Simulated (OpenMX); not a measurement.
# A series of single points on Bi2Se3

System: Bi2Se3 (5 atoms in the cell).
Method: Kohn-Sham DFT of a periodic cell, LDA, OpenMX 2013 LDA set, no spin polarisation (OpenMX 3.8.5).

The 7 runs differ only in the geometry, by an even scaling of the cell at fixed fractional positions. The structure derives from an entry of the Crystallography Open Database.

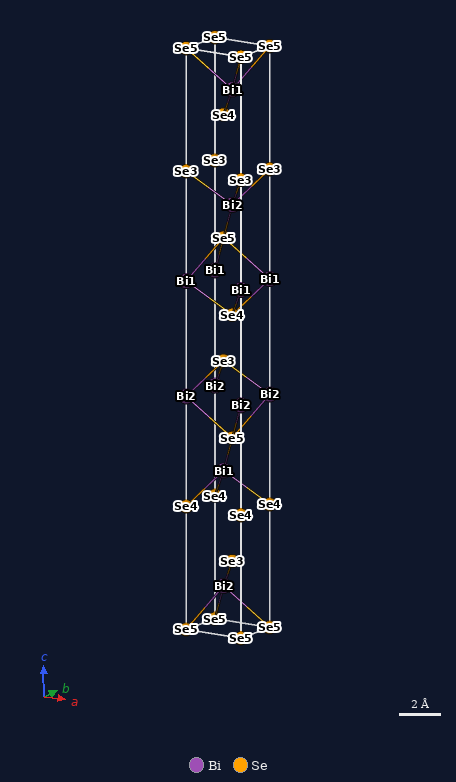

Figure 1. The structure of run 4 (ball-and-stick view of the cell 3 times as large as that of the calculation, set on its symmetry axes, seen slightly off an axis; atoms are numbered from 1 in the order of the input). An atom can appear more than once, as a periodic image.

## Input of run 4
```
System.CurrrentDirectory             ./
System.Name                          Bi2Se3
DATA.PATH                            ./DFT_DATA13
level.of.stdout                      1
level.of.fileout                     1
Species.Number                       2
<Definition.of.Atomic.Species
  Bi  Bi8.0-s3p2d2f1         Bi_CA13
  Se  Se7.0-s3p2d2           Se_CA13
Definition.of.Atomic.Species>

Atoms.Number                         5
Atoms.SpeciesAndCoordinates.Unit     FRAC
<Atoms.SpeciesAndCoordinates
    1  Bi    0.5992000000    0.5992000000    0.5992000000   7.500  7.500
    2  Bi    0.4008000000    0.4008000000    0.4008000000   7.500  7.500
    3  Se    0.7883000000    0.7883000000    0.7883000000   3.000  3.000
    4  Se    0.2117000000    0.2117000000    0.2117000000   3.000  3.000
    5  Se    0.0000000000    0.0000000000    0.0000000000   3.000  3.000
Atoms.SpeciesAndCoordinates>

Atoms.UnitVectors.Unit               Ang
<Atoms.UnitVectors
     2.0715000000    1.1959810826    9.5453333333
    -2.0715000000    1.1959810826    9.5453333333
     0.0000000000   -2.3919621653    9.5453333333
Atoms.UnitVectors>

scf.XcType                           LDA
scf.SpinPolarization                 off
scf.ElectronicTemperature            580.226
scf.energycutoff                     500.0
scf.maxIter                          100
scf.EigenvalueSolver                 band
scf.Kgrid                            9 9 9
scf.Mixing.Type                      rmm-diisk
scf.Init.Mixing.Weight               0.05
scf.Min.Mixing.Weight                0.001
scf.Max.Mixing.Weight                0.3
scf.Mixing.History                   25
scf.Mixing.StartPulay                8
scf.criterion                        1.0e-8
scf.stress.tensor                    on
MD.Type                              nomd
Band.dispersion                      on
Band.Nkpath                          9
<Band.kpath
   20   0.000000  0.000000  0.000000    0.500000  0.000000  0.000000  G L
   12   0.500000  0.000000  0.000000    0.500000  0.177133 -0.177133  L B1
   22   0.822867  0.500000  0.177133    0.500000  0.500000  0.500000  B Z
    7   0.500000  0.500000  0.500000    0.000000  0.000000  0.000000  Z G
   23   0.000000  0.000000  0.000000    0.338566  0.000000 -0.338566  G X
   11   0.661434  0.338566  0.000000    0.500000  0.500000  0.000000  Q F
    4   0.500000  0.500000  0.000000    0.661434  0.661434  0.177133  F P1
   19   0.661434  0.661434  0.177133    0.500000  0.500000  0.500000  P1 Z
    5   0.500000  0.000000  0.000000    0.822867  0.338566  0.338566  L P
Band.kpath>
```

Command:
```bash
openmx Bi2Se3.dat -nt 1 > Bi2Se3.std
```

Run 3 has the same physical settings and fractional positions; its lattice vectors (Å) are:
```
   2.057597    1.187954    9.481269
  -2.057597    1.187954    9.481269
   0.000000   -2.375908    9.481269
```

## Results, with one run withheld

```tsv
run	volume per atom (Å³)	free energy per atom, from the lowest run given (meV)	gap on the mesh (eV)
1	26.675	14.39	0.05
2	27.243	4.33	0.03
3	27.810	?	?
4	28.378	0.00	0.00
5	28.946	4.79	0.03
6	29.513	13.66	0.04
7	30.081	26.20	0.06
```

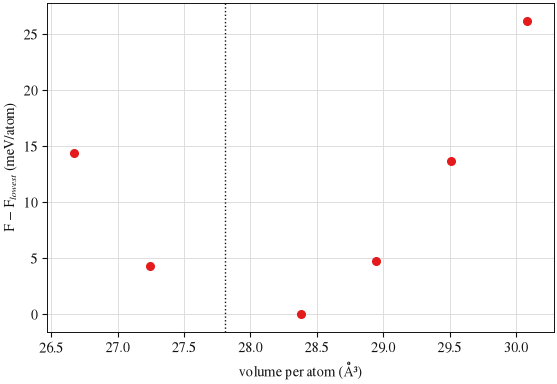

Figure 2. Free energy per atom of the runs given; the dotted line marks run 3.

Estimate the energy of run 3 from the others.

A cubic polynomial in V^(−2/3) (the Birch–Murnaghan form), fitted to the 6 runs given, misses them by at most 0.02 meV per atom. With x = V^(−2/3) − 0.10735 Å⁻², it reads F = 0.27148 − 2126 x + 1.1112e+06 x² − 1.1568e+06 x³ (meV per atom). At run 3 it gives −0.30 meV per atom, and the run itself gives −0.29. The fit has its minimum at 28.055 Å³ per atom, where V d²F/dV² gives 66 GPa. Cell shape and fractional positions are held, so this is the stiffness under even scaling; the relaxed bulk modulus wasn't computed and can be far lower in a crystal of layers, chains or molecules like this one. The gap on the mesh lies between 0.00 eV (run 3) and 0.06 eV (run 7); run 3 has 0.00 eV. These are gaps of this functional on this mesh, which can miss the band edges; they aren't the measured gap.

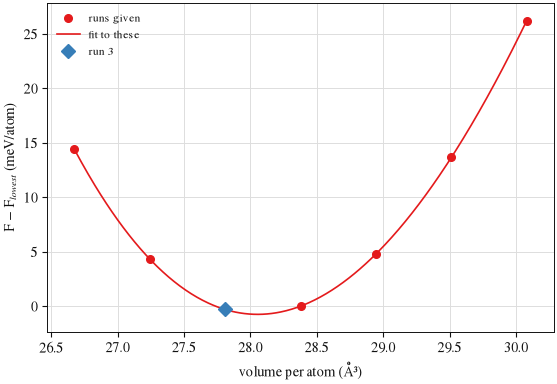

Figure 3. The fit and the withheld run.

## Some lines of the output (run 3)
```
[...]
  Cell_Volume =    938.370141603949 (Bohr^3)
        Total energy (Hartree) at MD = 1
   kloop=0
   kloop=1
   kloop=364
```

Notes: Points of doubt noted for this run: few d functions beyond semicore. Spin–orbit coupling is left out, which matters for Bi. With a small basis of atomic orbitals these values can differ much from converged plane-wave results.

Wall time of the runs with 5 atoms in the input: LDA single point (6 runs), 5.1 to 5.3 min each; LDA band structure, 5.6 min. They ran on one thread of Arm Neoverse V2. Each time covers all that its run computed. The hosts were shared with other jobs, which can slow a run.
